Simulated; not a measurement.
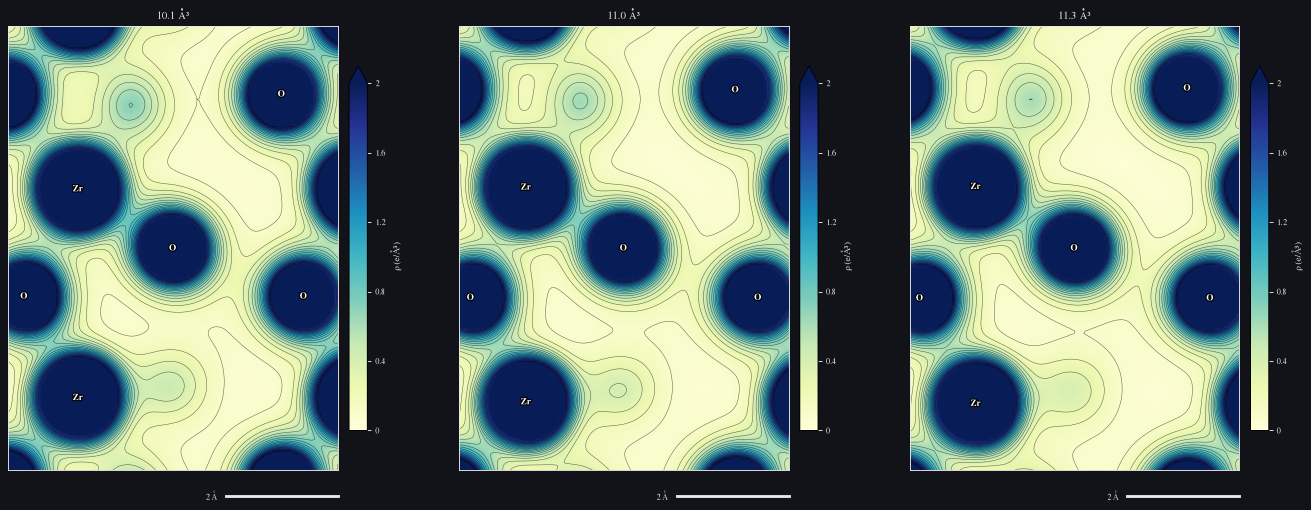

ZrO2. The valence charge density (pseudo) of cells scaled evenly to different volumes (given per atom above each panel), on the (101) plane of each (indices in the axes of the cell below), at one length scale and on one colour scale.

PAW files of the earlier set (soft_1).

The calculation used DFT LDA, scalar-relativistic, plane waves, PAW.

The largest cell:

```xyz
12
Lattice="5.3978 0.0000 0.0000 0.0000 5.1924 0.0000 0.0000 0.0000 4.8424" Properties=species:S:1:pos:R:3 pbc="T T T"
Zr    5.2283    3.8024    3.6485
Zr    0.1695    1.3900    1.2273
Zr    2.5294    1.3900    3.6485
Zr    2.8685    3.8024    1.2273
O     3.4113    4.8201    4.3107
O     1.9865    0.3723    1.8895
O     0.7124    0.3723    4.3107
O     4.6854    4.8201    1.8895
O     4.1344    2.3916    0.0016
O     1.2635    2.8008    2.4228
O     1.4354    2.8008    0.0016
O     3.9624    2.3916    2.4228
```

| volume (Å³/atom) | Zr–O contact in the plane (Å) | ρ at its midpoint (e/Å³) | pressure (GPa) | gap on the mesh (eV) | 
| --- | --- | --- | --- | --- |
| 10.08 | 2.001 | 0.860 | 25.5 | 3.83 | 
| 10.61 | 2.035 | ? | ? | ? | 
| 10.96 | 2.057 | 0.754 | −0.4 | 3.65 | 
| 11.31 | 2.079 | 0.718 | −8.1 | 3.57 | 

**Estimate the missing row, and compare with the calculation.**

Over the known rows ln ρ falls by 2.32 per Å of Zr–O distance (a least-squares line), which gives 0.794 e/Å³ at 2.035 Å; the calculation gives 0.794 e/Å³. For the pressure, a straight line in volume between the neighbouring rows gives 9.9 GPa; the calculation gives 8.7, lower because pressure rises ever faster on compression. For the gap on the mesh, a straight line in volume between the neighbouring rows gives 3.72 eV; the calculation gives 3.72.

Timing: 4 timed runs behind this (LDA single point; inputs of 12 atoms) needed 5.8 to 7.5 s of wall time each, on 4 threads of AMD EPYC 9R45 (Zen 5). Launch command: `dft run input.yaml --threads 4 --pin off --max-ram 8192MiB --backend cpu --events-out ev --progress --plain --runs-dir out`. The hosts were shared, and the program was a development build.
